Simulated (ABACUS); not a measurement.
**Cu: 7 runs along one coordinate**

System: Cu (Fm-3m, 1 atom in the cell).
Method: Kohn-Sham DFT of a periodic cell, PBEsol, PseudoDojo NC SR 0.4.1 PBEsol standard, no spin polarisation (ABACUS 3.10.1).

The 7 runs differ only in the geometry, by an even scaling of the cell at fixed fractional positions. The structure derives from an entry of the Crystallography Open Database.

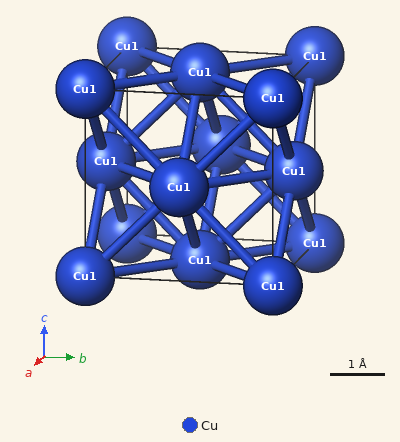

Figure 1. The structure of run 4 (ball-and-stick view of the cell 4 times as large as that of the calculation, set on its symmetry axes, seen slightly off an axis; atoms are numbered from 1 in the order of the input). An atom can appear more than once, as a periodic image.

**Input file of run 4**
```
INPUT_PARAMETERS
suffix              Cu
calculation         scf
basis_type          pw
pseudo_dir          ./
symmetry            1
dft_functional      pbesol
ecutwfc             92
pseudo_rcut         7
nspin               1
nbands              14
ks_solver           dav
smearing_method     fd
smearing_sigma      0.00367493
scf_thr             1e-08
scf_nmax            100
mixing_type         broyden
mixing_beta         0.7
cal_force           1
cal_stress          1
kpar                4
```

**File STRU of run 4**
```
ATOMIC_SPECIES
Cu 63.5460 Cu.upf

LATTICE_CONSTANT
1.8897261246

LATTICE_VECTORS
0.0000000000 1.8075000000 1.8075000000
1.8075000000 0.0000000000 1.8075000000
1.8075000000 1.8075000000 0.0000000000

ATOMIC_POSITIONS
Direct

Cu
0.0
1
0.0000000000 0.0000000000 0.0000000000 1 1 1
```

**File KPT of run 4**
```
K_POINTS
0
Gamma
13 13 13 0 0 0
```

Command:
```bash
OMP_NUM_THREADS=1 mpirun -np 4 abacus > log
```

Lattice vectors (Å) and fractional positions of run 4:
```
   0.000000    1.807500    1.807500
   1.807500    0.000000    1.807500
   1.807500    1.807500    0.000000
Cu  0.000000  0.000000  0.000000
```

Run 3 differs from it as follows:
```diff
-0.0000000000 1.8075000000 1.8075000000
-1.8075000000 0.0000000000 1.8075000000
-1.8075000000 1.8075000000 0.0000000000
+0.0000000000 1.7953687620 1.7953687620
+1.7953687620 0.0000000000 1.7953687620
+1.7953687620 1.7953687620 0.0000000000
```

**Results, with one run withheld**

| run | volume per atom (Å³) | free energy per atom, from the lowest run given (meV) | pressure (GPa) |
| --- | --- | --- | --- |
| 1 | 11.102 | 1.74 | 3.03 |
| 2 | 11.338 | 0.00 | −0.71 |
| 3 | 11.574 | ? | ? |
| 4 | 11.810 | 11.44 | −6.92 |
| 5 | 12.047 | 23.46 | −9.48 |
| 6 | 12.283 | 39.03 | −11.72 |
| 7 | 12.519 | 57.70 | −13.71 |

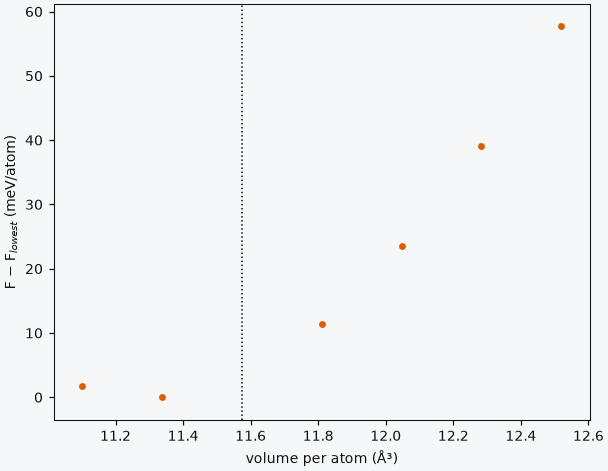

Figure 2. Free energy per atom of the runs given; the dotted line marks run 3.

What should run 3 give?

A cubic polynomial in V^(−2/3) (the Birch–Murnaghan form), fitted to the 6 runs given, misses them by at most 0.02 meV per atom. With x = V^(−2/3) − 0.19259 Å⁻², it reads F = 12.367 − 4076.7 x + 3.2866e+05 x² + 8.5077e+05 x³ (meV per atom). At run 3 it gives 3.44 meV per atom, and the run itself gives 3.44. The slope of the fit gives a pressure −dF/dV of −3.94 GPa there, and the run prints −4.01 GPa. The two needn't agree exactly: the fit is approximate, and the printed stress carries an error of its own. The fit has its minimum at 11.295 Å³ per atom, where V d²F/dV² gives 171 GPa: the bulk modulus at this level, since symmetry fixes the shape and the positions.

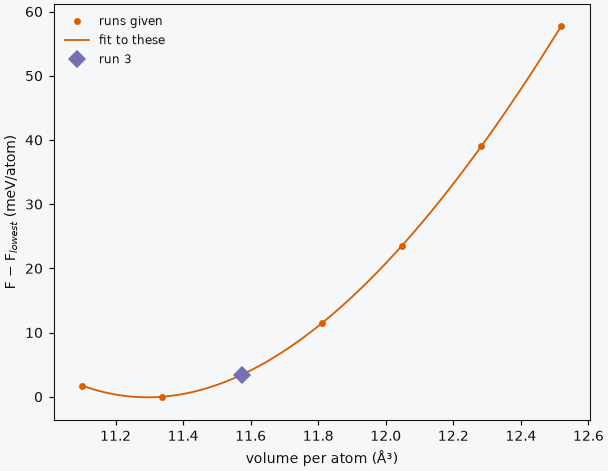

Figure 3. The fit and the withheld run.

**Some lines of the output (run 3)**
```
[...]
                             Volume (A^3) = 11.5742
 E_Fermi        1.4171876648         19.2818273771
 E_Fermi        1.2251594172         16.6691490325
 E_Fermi        1.3086510247         17.8051106293
 E_Fermi        1.3115854912         17.8450360948
 E_Fermi        1.3119492159         17.8499848233
 E_Fermi        1.3103939946         17.8288249521
 E_Fermi        1.3104608207         17.8297341666
 E_KS(sigma->0) -378.9164836829      -5155.4232442108
 E_Fermi        1.3104309401         17.8293276202
 final etot is -5155.4246042 eV
 EFERMI = 17.82932762 eV
 TOTAL-PRESSURE: -40.097987 KBAR
 !FINAL_ETOT_IS -5155.4246042199793010 eV
```

Cost: 7 timed runs behind this (PBEsol equation of state) needed 2.8 to 4.4 s of wall time each (median 4.3 s), on 4 MPI ranks of Intel Xeon 6975P-C (Granite Rapids). The hosts were shared with other jobs.
